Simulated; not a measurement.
**Geometry relaxation of VSn$_{7}$O$_{16}$ (charge −1) (part 2 of 2)**

VSn$_{7}$O$_{16}$ (defect cell, 24 atoms in the cell, total charge −1); DFT, PBE, plane waves, PAW, spin-polarised; cutoff 420 eV, 3×2×4 k-mesh, Gaussian smearing of 0.01 eV, collinear spins. The structure derives from a Materials Project entry. Some settings of this run were made unusual or wrong on purpose.

Geometry of the input (Å; fractional positions):
```
4.8272  -4.8272  0.0000
4.8272  4.8272  0.0000
-4.8272  0.0000  6.4763
V  0.1265  0.6253  0.2491
Sn 0.3720  0.8708  0.7401
Sn 0.6266  0.1253  0.2491
Sn 0.8811  0.3798  0.7582
Sn 0.5038  0.5025  0.0036
Sn 0.7493  0.7481  0.4947
Sn 0.0018  0.0005  -0.0004
Sn 0.2513  0.2501  0.4987
O  0.8278  0.6253  0.2491
O  0.0685  0.8745  0.7475
O  0.3215  0.1253  0.2491
O  0.5701  0.3761  0.7507
O  0.4253  0.6253  0.2491
O  0.6830  0.8745  0.7475
O  0.9316  0.1253  0.2491
O  0.1846  0.3761  0.7507
O  0.0057  0.3125  0.0074
O  0.2474  0.5542  0.4909
O  0.5007  0.8069  -0.0025
O  0.7524  0.0585  0.5008
O  0.0057  0.6964  0.0074
O  0.2474  0.9381  0.4909
O  0.5007  0.1921  -0.0025
O  0.7524  0.4437  0.5008
```

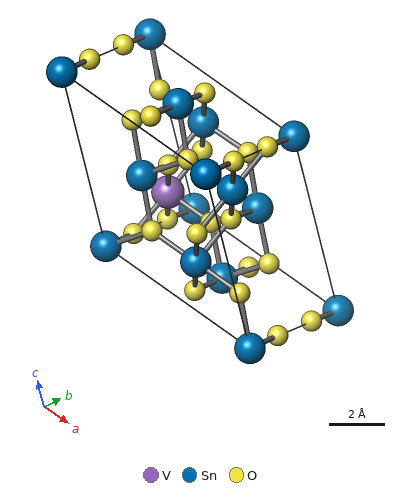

Fig. 1: The geometry at step 2 of the log (ball-and-stick view of the cell of the calculation, seen at an oblique angle).

## Output, continued
```
--- Per-component energies (eV) ---
  E_band       = -816.032331
  E_kinetic    = 4463.437455
  E_local      = -12381.842326  (includes V_loc(G=0)·N_el)
  E_nonlocal   = 517.613063
  E_hartree    = 6142.471288
  E_xc         = -3973.336250
  E_vxc        = -2330.371994  (∫ρ·V_xc dr)
  E_paw        = -32671.368534  (= ΣΔE_a)
  E_vpaw       = -3369.853993  (= ΣTr[D̂ρ^β])
  E_aug_tail   = 0.039576  (compensation charges beyond the density's cutoff)
  E_ewald      = -16248.450298
  E_smearing   = -0.000237  (= −TS)
  E_closure    = -0.000000  (closes the sum)
  E_deformation_potential = -16.700490  (in the stress; not in F)
  Σ components = -54151.436264   (vs F -54151.436264, Δ=0.00e0)
--- Forces (eV/Å), atoms counted from 1 ---
  atom   1  V      0.00016077    -0.00010377     0.00007457
  atom   2  Sn     0.00008917    -0.00012947     0.01573322
  atom   3  Sn    -0.00005249     0.00002609    -0.00002014
  atom   4  Sn     0.00015780     0.00001643    -0.01572739
  atom   5  Sn    -0.00010577     0.00011299    -0.01681503
  atom   6  Sn     0.00032698    -0.00030871     0.01681118
  atom   7  Sn    -0.00032216     0.00042561    -0.00384093
  atom   8  Sn     0.00045032    -0.00024784     0.00380680
  atom   9  O     -0.02230478     0.02233312    -0.00000802
  atom  10  O      0.00108593    -0.00107485     0.00701465
  atom  11  O      0.00748489    -0.00747710     0.00010321
  atom  12  O      0.00100005    -0.00101410    -0.00723432
  atom  13  O      0.02212511    -0.02213839     0.00000825
  atom  14  O     -0.00115569     0.00112020     0.00732485
  atom  15  O     -0.00745358     0.00741513    -0.00009779
  atom  16  O     -0.00120756     0.00114938    -0.00707279
  atom  17  O      0.00224181     0.00194948    -0.00636837
  atom  18  O      0.00186859     0.00222163     0.00651693
  atom  19  O     -0.00769115    -0.00776665     0.00838079
  atom  20  O     -0.00776824    -0.00763927    -0.00846678
  atom  21  O     -0.00198950    -0.00229647    -0.00650621
  atom  22  O     -0.00231747    -0.00196956     0.00636550
  atom  23  O      0.00775267     0.00766281     0.00837448
  atom  24  O      0.00762358     0.00773339    -0.00835701
  max |Σ_I F_I| component: 7.10e-7 eV/Å
--- Band table (eV; the first three rows and the last of 28) ---
  k-point 0 ↑: bands = ["-55.2826", "-29.2009", "-29.1098", "-28.9810", "-12.5732", "-12.4247", "-12.3199", "-12.1926", "-12.1778", "-12.1471", "-12.1438", "-12.1432", "-12.1284", "-12.0609", "-11.9803", "-11.9511", "-11.8898", "-11.8037", "-11.7860", "-11.7390", "-11.7271", "-11.7171", "-11.7062", "-11.6942", "-11.6863", "-11.6631", "-11.6620", "-11.6527", "-11.6480", "-11.6414", "-11.6411", "-11.6327", "-11.6286", "-11.6120", "-11.6075", "-11.6058", "-11.5950", "-11.5946", "-11.5820", "-10.0788", "-8.7987", "-8.6630", "-8.6334", "-8.5975", "-8.4963", "-8.3719", "-8.2254", "-8.1048", "-8.0642", "-8.0036", "-7.8132", "-7.6153", "-7.3706", "-7.1694", "-7.0684", "0.5570", "1.4294", "1.5132", "1.5681", "1.7556", "1.9259", "3.5089", "4.2920", "4.4070", "4.5328", "4.5877", "4.5893", "4.6190", "4.6688", "4.7294", "4.8049", "5.0633", "5.1722", "5.3168", "5.3650", "5.4314", "5.5034", "5.5359", "5.6779", "5.7498", "5.9455", "6.0276", "6.1918", "6.2099", "6.5449", "6.7116", "6.7997", "6.9216", "6.9852", "7.0442", "7.2345", "7.2767", "7.3790", "7.4194", "7.5387", "7.5840", "7.7111", "7.7147", "7.7179", "7.7768", "7.8120", "7.9043", "8.5056", "9.5199", "10.0488", "10.5565", "11.0009", "11.7754", "12.8642", "12.9771", "13.2194", "13.4516", "13.7287", "13.9016", "14.1606", "14.5241", "14.7271", "16.7138", "16.7836", "16.9405", "17.1493", "17.4947", "17.9312", "18.0721", "18.4079", "18.4523", "18.4817", "18.5005", "18.6810", "18.7230"]
  k-point 1 ↑: bands = ["-55.2826", "-29.2009", "-29.1098", "-28.9810", "-12.5247", "-12.3696", "-12.3301", "-12.3216", "-12.3204", "-12.2544", "-12.1309", "-12.0605", "-12.0451", "-11.9694", "-11.9042", "-11.8964", "-11.8875", "-11.8736", "-11.7925", "-11.7775", "-11.7439", "-11.7049", "-11.6911", "-11.6869", "-11.6689", "-11.6642", "-11.6636", "-11.6556", "-11.6475", "-11.6438", "-11.6392", "-11.6340", "-11.6220", "-11.6212", "-11.6119", "-11.6049", "-11.6006", "-11.5935", "-11.5838", "-9.9908", "-9.2338", "-8.7411", "-8.6077", "-8.4364", "-8.4282", "-8.3438", "-8.2637", "-8.2309", "-7.9789", "-7.8363", "-7.6386", "-7.5381", "-7.3761", "-7.2750", "-7.1409", "0.5440", "0.8503", "1.0983", "1.5967", "2.3347", "2.5300", "3.7177", "3.8808", "4.0642", "4.4028", "4.5913", "4.7001", "4.7326", "4.7673", "4.8833", "5.0803", "5.1395", "5.1678", "5.2688", "5.4626", "5.4906", "5.5511", "5.6733", "5.7325", "5.8310", "5.8460", "6.0765", "6.2137", "6.2308", "6.2741", "6.4440", "6.5815", "6.6897", "6.7246", "7.1535", "7.2281", "7.2898", "7.4494", "7.4891", "7.5260", "7.5468", "7.6420", "7.6692", "7.7232", "7.8076", "7.8091", "7.8924", "8.3962", "9.9268", "10.3695", "10.5819", "10.9916", "11.6795", "12.8361", "12.8428", "12.9836", "13.0951", "13.6366", "13.9549", "14.4141", "15.1419", "15.2981", "15.9567", "16.3178", "16.9808", "17.1203", "17.2269", "17.5108", "17.9540", "17.9848", "18.2789", "18.6226", "18.6421", "18.8440", "18.9919"]
  k-point 2 ↑: bands = ["-55.2826", "-29.2009", "-29.1098", "-28.9810", "-12.4341", "-12.4292", "-12.3773", "-12.3711", "-12.3249", "-12.1529", "-12.1405", "-12.1365", "-12.0542", "-12.0040", "-11.9301", "-11.8898", "-11.7997", "-11.7971", "-11.7875", "-11.7847", "-11.7282", "-11.7267", "-11.7034", "-11.6956", "-11.6865", "-11.6694", "-11.6642", "-11.6580", "-11.6468", "-11.6404", "-11.6376", "-11.6350", "-11.6229", "-11.6117", "-11.6041", "-11.6027", "-11.5949", "-11.5934", "-11.5819", "-9.7540", "-9.6598", "-8.7494", "-8.6047", "-8.5922", "-8.4528", "-8.2840", "-8.2677", "-7.9763", "-7.9162", "-7.7464", "-7.5512", "-7.5368", "-7.4410", "-7.2900", "-7.2272", "0.5468", "0.6005", "0.8526", "1.5372", "2.5926", "3.2788", "3.5678", "3.9220", "4.0234", "4.0637", "4.6061", "4.7169", "4.7994", "4.8093", "4.9276", "5.0164", "5.1708", "5.3356", "5.3441", "5.4830", "5.5988", "5.6569", "5.6726", "5.7731", "5.8708", "5.9198", "5.9362", "5.9706", "5.9766", "6.1191", "6.5022", "6.6546", "6.6695", "6.8259", "6.8580", "6.9298", "7.3140", "7.5331", "7.5349", "7.5413", "7.6235", "7.6476", "7.6628", "7.7515", "7.7712", "7.8312", "8.0182", "8.1442", "9.7864", "10.6118", "10.9824", "11.4478", "11.6545", "12.0337", "12.7984", "12.8334", "13.0601", "13.5966", "13.9690", "14.5844", "15.5227", "15.5827", "16.4676", "16.4748", "16.5568", "16.7542", "17.0248", "17.1430", "17.2830", "17.3012", "18.3367", "18.7284", "18.8860", "19.1054", "19.2264"]
  k-point 13 ↓: bands = ["-53.6726", "-27.9374", "-27.5408", "-27.0615", "-12.5229", "-12.4852", "-12.4157", "-12.3621", "-12.3151", "-12.2210", "-12.1754", "-12.0341", "-11.9056", "-11.8985", "-11.8740", "-11.8341", "-11.8124", "-11.7960", "-11.7669", "-11.7636", "-11.7366", "-11.6997", "-11.6929", "-11.6916", "-11.6774", "-11.6660", "-11.6580", "-11.6474", "-11.6397", "-11.6354", "-11.6294", "-11.6250", "-11.6187", "-11.6137", "-11.6064", "-11.6046", "-11.5917", "-11.5811", "-11.5756", "-9.5520", "-9.3999", "-9.1395", "-9.0092", "-8.9697", "-8.7580", "-8.6680", "-8.4326", "-7.8542", "-7.6738", "-7.5470", "-7.3606", "-7.2923", "-7.2424", "-7.1693", "-7.0258", "1.4528", "1.5536", "1.6602", "1.7684", "2.0827", "2.5216", "2.5994", "3.2423", "3.5288", "3.5703", "3.6984", "3.9785", "4.3070", "4.4569", "4.6883", "4.7871", "4.8791", "5.0115", "5.2457", "5.4739", "5.7836", "5.8037", "5.9021", "5.9621", "6.2161", "6.5045", "6.5911", "6.6637", "6.6927", "6.8052", "6.8281", "6.9100", "6.9263", "7.0883", "7.1018", "7.1726", "7.2504", "7.2869", "7.4173", "7.5195", "7.5333", "7.6157", "7.6893", "7.7365", "7.7759", "7.8325", "7.9429", "8.0134", "11.6460", "11.9552", "12.1479", "12.3809", "12.4602", "13.0901", "13.2732", "13.3732", "13.6297", "14.0770", "14.1750", "14.5691", "15.3871", "15.6014", "15.9380", "16.2134", "16.4520", "16.6430", "16.6788", "16.9845", "17.6320", "17.9279", "18.1713", "18.3239", "18.3982", "18.6379", "19.0674"]
--- Relaxed structure (3 steps of the walk, 3 accepted, 0 SCFs on fresh bases) ---
  F+E_penalty+E_count = -54151.43626388 eV   max|allowed force component| = 2.233e-2 eV/Å
  atoms:
    - { symbol: V, position: [0.12654705559340249, 0.6252993797725517, 0.24913872618782057] }
    - { symbol: Sn, position: [0.3720099867088248, 0.8707642084228855, 0.740065993426861] }
    - { symbol: Sn, position: [0.6265552482839166, 0.1253016975464418, 0.24913977619206634] }
    - { symbol: Sn, position: [0.8810959346541751, 0.37983571597216487, 0.7582127457878808] }
    - { symbol: Sn, position: [0.503565536719584, 0.5023190350241907, 0.0031748575311584554] }
    - { symbol: Sn, position: [0.7495371459015348, 0.7482827541709729, 0.4951040236813591] }
    - { symbol: Sn, position: [0.0021087620219863447, 0.0008577030290258818, 0.0002565926637339447] }
    - { symbol: Sn, position: [0.25100092276403246, 0.24974113676008525, 0.49802252817959564] }
    - { symbol: O, position: [0.829448007875871, 0.6252959648643401, 0.2491326082645841] }
    - { symbol: O, position: [0.06898200202530808, 0.8748208273585203, 0.7481846001055571] }
    - { symbol: O, position: [0.3217076996815576, 0.1252958564496577, 0.24913299959746835] }
    - { symbol: O, position: [0.569944788193617, 0.37578341358466416, 0.7501034218229526] }
    - { symbol: O, position: [0.4236643292172871, 0.6253055401780573, 0.24914596997662938] }
    - { symbol: O, position: [0.6831641069868832, 0.8748199559236542, 0.7481756797407451] }
    - { symbol: O, position: [0.9314015851042861, 0.1253057926523608, 0.24914606618823723] }
    - { symbol: O, position: [0.1841262835297583, 0.37578214721575337, 0.7500938961356524] }
    - { symbol: O, position: [0.006714025411101492, 0.31439155637440747, 0.009345702099560635] }
    - { symbol: O, position: [0.24639626506534731, 0.5541857016334426, 0.4889292906680662] }
    - { symbol: O, position: [0.5006161427514746, 0.8063358181933207, -0.002764992149943147] }
    - { symbol: O, position: [0.7524981494384216, 0.05823988441241851, 0.5010452017243276] }
    - { symbol: O, position: [0.006712785268225975, 0.6964153968106317, 0.009348582890326432] }
    - { symbol: O, position: [0.24639588596916934, 0.9362095980290623, 0.4889333699302746] }
    - { symbol: O, position: [0.5006128091375561, 0.19236236784370397, -0.002765579632540174] }
    - { symbol: O, position: [0.7524944594966776, 0.44426687887768457, 0.5010442544876249] }
```

## Trajectory as extended XYZ (Å, eV, eV/Å), 3 frames, from step=1 to step=3
```
24
Lattice="4.8272 -4.8272 0.0000 4.8272 4.8272 0.0000 -4.8272 0.0000 6.4763" Properties=species:S:1:pos:R:3:forces:R:3 step=1 energy=-54151.42688
V     2.4266    2.4076    1.6135    0.0001   0.0000   0.0002
Sn    2.4267    2.4076    4.7931    0.0005  -0.0003   0.1129
Sn    2.4267   -2.4197    1.6135   -0.0002   0.0002   0.0000
Sn    2.4267   -2.4196    4.9102    0.0004  -0.0002  -0.1128
Sn    4.8403   -0.0060    0.0232    0.0003  -0.0004  -0.1359
Sn    4.8402   -0.0060    3.2038    0.0005  -0.0003   0.1359
Sn    0.0131   -0.0061   -0.0025   -0.0001   0.0007   0.0456
Sn    0.0131   -0.0061    3.2295    0.0005  -0.0002  -0.0457
O     5.8115   -0.9773    1.6135    0.1716  -0.1715   0.0002
O     0.9436    3.8906    4.8413    0.0234  -0.0235   0.0099
O     0.9542   -0.9471    1.6135   -0.0031   0.0031  -0.0003
O     0.9437   -0.9366    4.8620    0.0230  -0.0230  -0.0099
O     3.8690    0.9652    1.6135   -0.1718   0.1718  -0.0001
O     3.9098    0.9245    4.8413   -0.0235   0.0233   0.0101
O     3.8993   -3.8922    1.6135    0.0032  -0.0033   0.0004
O    -0.9174    0.9245    4.8620   -0.0238   0.0237  -0.0101
O     1.5000    1.4808    0.0480    0.0994   0.0982   0.1594
O     1.5001    1.4808    3.1790    0.0977   0.0992  -0.1592
O     6.3243    1.4779   -0.0162   -0.0499  -0.0500  -0.0153
O     1.4972   -3.3493    3.2432   -0.0501  -0.0498   0.0151
O     3.3534    3.3342    0.0480   -0.0983  -0.0994   0.1591
O     3.3534    3.3342    3.1790   -0.0995  -0.0981  -0.1595
O     3.3563   -1.4900   -0.0162    0.0500   0.0498  -0.0152
O     3.3563   -1.4901    3.2432    0.0497   0.0500   0.0153
24
Lattice="4.8272 -4.8272 0.0000 4.8272 4.8272 0.0000 -4.8272 0.0000 6.4763" Properties=species:S:1:pos:R:3:forces:R:3 step=2 energy=-54151.43513
V     2.4267    2.4076    1.6135    0.0002   0.0000   0.0000
Sn    2.4267    2.4076    4.7963    0.0001  -0.0001   0.0100
Sn    2.4267   -2.4196    1.6135   -0.0001   0.0001   0.0001
Sn    2.4267   -2.4197    4.9070    0.0005  -0.0002  -0.0099
Sn    4.8403   -0.0060    0.0192    0.0000   0.0000  -0.0054
Sn    4.8403   -0.0060    3.2079    0.0005  -0.0004   0.0053
Sn    0.0131   -0.0061    0.0013   -0.0003   0.0005  -0.0063
Sn    0.0131   -0.0061    3.2257    0.0004  -0.0002   0.0063
O     5.8159   -0.9817    1.6135    0.0604  -0.0604  -0.0003
O     0.9445    3.8897    4.8457   -0.0003   0.0004   0.0068
O     0.9552   -0.9481    1.6135   -0.0029   0.0029   0.0000
O     0.9446   -0.9375    4.8576   -0.0005   0.0004  -0.0067
O     3.8647    0.9696    1.6135   -0.0606   0.0606   0.0003
O     3.9089    0.9254    4.8457    0.0002  -0.0002   0.0068
O     3.8982   -3.8912    1.6135    0.0030  -0.0030   0.0000
O    -0.9183    0.9254    4.8576    0.0000  -0.0001  -0.0069
O     1.5038    1.4843    0.0537    0.0265   0.0260   0.0692
O     1.5036    1.4847    3.1733    0.0259   0.0266  -0.0691
O     6.3220    1.4756   -0.0159   -0.0049  -0.0051  -0.0092
O     1.4948   -3.3515    3.2429   -0.0052  -0.0049   0.0092
O     3.3499    3.3304    0.0537   -0.0261  -0.0267   0.0690
O     3.3496    3.3307    3.1733   -0.0268  -0.0261  -0.0693
O     3.3586   -1.4878   -0.0159    0.0051   0.0049  -0.0092
O     3.3586   -1.4877    3.2429    0.0049   0.0051   0.0093
24
Lattice="4.8272 -4.8272 0.0000 4.8272 4.8272 0.0000 -4.8272 0.0000 6.4763" Properties=species:S:1:pos:R:3:forces:R:3 step=3 energy=-54151.43626
V     2.4267    2.4076    1.6135    0.0002  -0.0001   0.0001
Sn    2.4267    2.4076    4.7929    0.0001  -0.0001   0.0157
Sn    2.4267   -2.4196    1.6135   -0.0001   0.0000   0.0000
Sn    2.4267   -2.4197    4.9104    0.0002   0.0000  -0.0157
Sn    4.8403   -0.0060    0.0206   -0.0001   0.0001  -0.0168
Sn    4.8403   -0.0061    3.2064    0.0003  -0.0003   0.0168
Sn    0.0131   -0.0060    0.0017   -0.0003   0.0004  -0.0038
Sn    0.0131   -0.0061    3.2253    0.0004  -0.0002   0.0038
O     5.8197   -0.9855    1.6135   -0.0223   0.0223   0.0000
O     0.9443    3.8899    4.8455    0.0011  -0.0011   0.0070
O     0.9552   -0.9481    1.6135    0.0075  -0.0075   0.0001
O     0.9443   -0.9373    4.8579    0.0010  -0.0010  -0.0072
O     3.8609    0.9734    1.6135    0.0221  -0.0221   0.0000
O     3.9091    0.9252    4.8454   -0.0012   0.0011   0.0073
O     3.8983   -3.8912    1.6135   -0.0075   0.0074  -0.0001
O    -0.9181    0.9252    4.8578   -0.0012   0.0011  -0.0071
O     1.5049    1.4852    0.0605    0.0022   0.0019  -0.0064
O     1.5044    1.4858    3.1665    0.0019   0.0022   0.0065
O     6.3223    1.4758   -0.0179   -0.0077  -0.0078   0.0084
O     1.4949   -3.3513    3.2449   -0.0078  -0.0076  -0.0085
O     3.3490    3.3293    0.0605   -0.0020  -0.0023  -0.0065
O     3.3485    3.3299    3.1665   -0.0023  -0.0020   0.0064
O     3.3585   -1.4880   -0.0179    0.0078   0.0077   0.0084
O     3.3584   -1.4879    3.2449    0.0076   0.0077  -0.0084
```

## Outcome

```tsv
quantity	value
outcome	converged
electrons treated	208
free energy	−54151.4363 eV
Fermi energy	10.582 eV
gap on the k-point mesh	none (metallic)
net moment of the cell	1.75 μB
integrated absolute moment	1.94 μB
final volume	301.82 Å³
largest force (length of the vector) at the end	0.032 eV/Å
hardware	4 threads of Arm Neoverse V1, 24 GiB of memory available, shared host
wall time	2.9 min (CPU time 11 min)
peak memory	1.6 GiB
```

## Remarks

A setting was made wrong on purpose: a mesh that breaks the symmetry (`kpoints.mp_grid.grid`). The run converged; whether the setting changed the result can't be told without a sound run beside it. The cell is charged and computed with a neutralising background, so its energy and pressure depend on the cell and aren't those of a real crystal.
